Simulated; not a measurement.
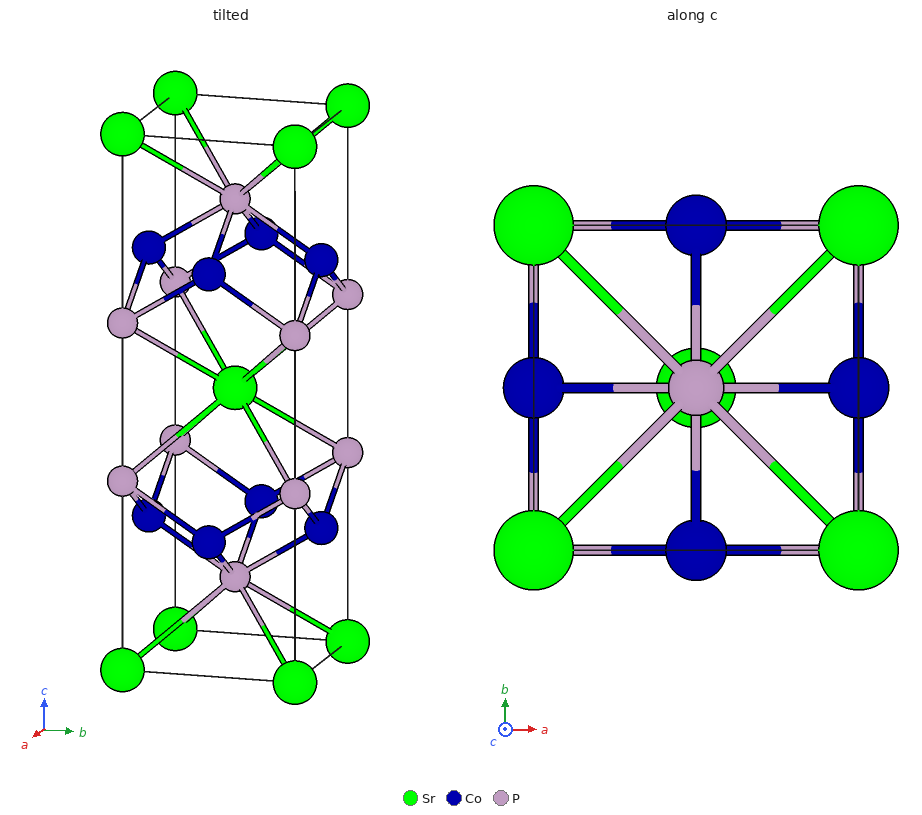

View slightly off an axis and along the c axis, drawn as a ball-and-stick model. One conventional unit cell is framed, with atoms on its boundary repeated. Cell: a = 3.79 Å, b = 3.79 Å, c = 11.61 Å, α = 90.00°, β = 90.00°, γ = 90.00°.

The cell started as a structure as deposited in the Crystallography Open Database. Earlier steps of the study may have refined or changed the cell and positions. It went into a calculation with the program.

### Explain the picture.

The structure is one of SrCo$_{2}$P$_{2}$. Space group: I4/mmm (No. 139). Lattice: body-centred tetragonal. In terms of structure types, this is ThCr₂Si₂ type. It has 10 atoms to the cell (2 Sr, 4 Co, 4 P). Each Sr atom is coordinated by eight P in a cubic arrangement at about 3.2 Å. Each Co has four P in a distorted tetrahedral arrangement at about 2.2 Å. P is coordinated by four Co and four Sr (about 2.2 Å to Co, 3.2 Å to Sr). Not all metal-metal contacts are counted. With all bonds counted the structure is a three-dimensional framework. Leaving out the bonds to Sr, what remains is CoP layers parallel to (001).

Run with an electronic-structure code, DFT PBEsol, scalar-relativistic, plane waves, PAW and these settings: wavefunction cutoff 420 eV, k-points about 0.17 Å⁻¹ apart, Gaussian smearing of 0.1 eV, collinear spins.

### Which atoms carry magnetic moments in this run, and how do they order?

The state reached is ferromagnetic. Sizes: Co 0.3 μB; net moment 0.7 μB in the run's cell of 5 atoms.

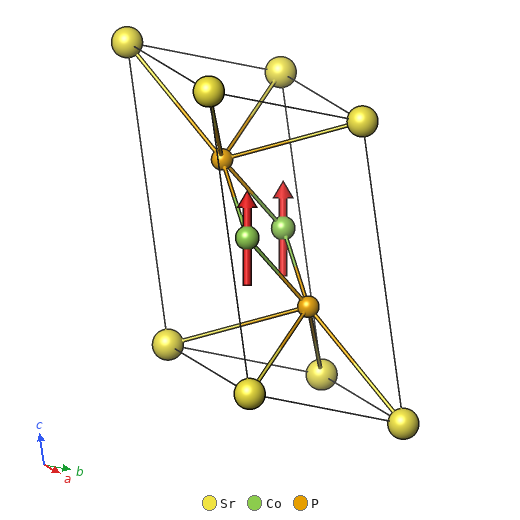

Site moments above 0.25 μB as arrows, small induced ones on non-metal atoms left out (red along the largest or up, blue against, purple across). The run's cell of 5 atoms is drawn in a reduced setting, so axes and origin can differ from the first picture.

### What does the calculation say: metal or gapped?

A metal: bands cross the Fermi level.

### Is the structure in equilibrium?

No. The largest force is 0.86 eV/Å, on P. The pressure is -6.9 GPa, so the cell would contract.

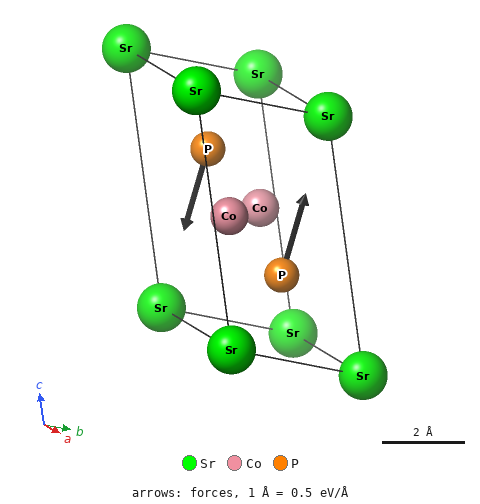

The forces as arrows. The run's cell of 5 atoms is drawn in a reduced setting, so axes and origin can differ from the first picture.

A run of the PBEsol single point behind this (5 atoms in its input) took 65 s of wall time on 2 threads of Arm Neoverse V2, with a peak memory of 1.1 GiB. Launch command: `dft run input.yaml --threads 2 --pin off --max-ram 5120MiB --backend cpu --events-out ev --progress --plain --runs-dir out`. The host was shared, so the time is rough. The program was a development build.
